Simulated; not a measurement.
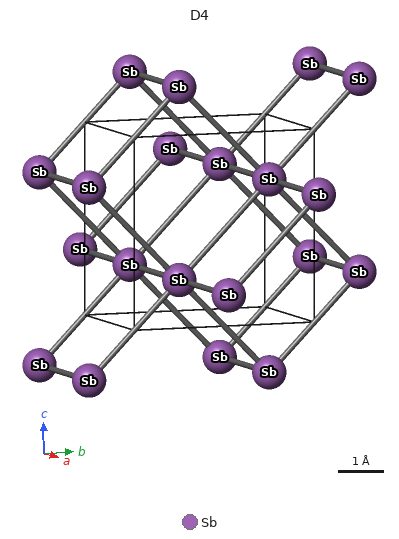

Solid Sb (set up in P2_1/m), relaxed (cell and atoms) with several dispersion corrections. The picture shows the result with D4. The picture is a ball-and-stick view of the cell of the calculation, seen slightly off an axis.

Computed with an electronic-structure code: PBE, built-in PAW. (plane-wave cutoff 420 eV; k-point mesh 9 × 6 × 6; occupations fermi-dirac; smearing width 0.05 eV; no spin polarisation; cell and atoms relaxed; force threshold 0.01 eV/Å)

```tsv
dispersion correction	volume (Å³/atom)	a (Å)	b (Å)	c (Å)
D4	28.607	3.071	4.302	4.330
none	?	?	?	?
D3(BJ)-ATM	28.747	3.078	4.304	4.340
D3(BJ)	28.616	3.072	4.302	4.331
```

> Estimate the missing row from the others, and compare with the calculation.

With none the volume is the largest of the series, above D3(BJ)-ATM (28.747). The calculation gives 30.062 Å³/atom (a = 3.135 Å, b = 4.379 Å, c = 4.380 Å). In order of volume: D4 ≈ D3(BJ) < D3(BJ)-ATM < none; the spread is 5.1 %.

Whether another phase lies lower wasn't checked.

Timing: 4 timed runs behind this (inputs of 2 atoms) took 27 to 34 s of wall time each, on 2 threads of Arm Neoverse V2. For example: PBE+D4 cell relaxation, 27 s; PBE+D3(BJ) cell relaxation, 28 s; PBE cell relaxation, 34 s. Each time covers all that its run computed. The hosts were shared, so the times are rough. The program was a development build.
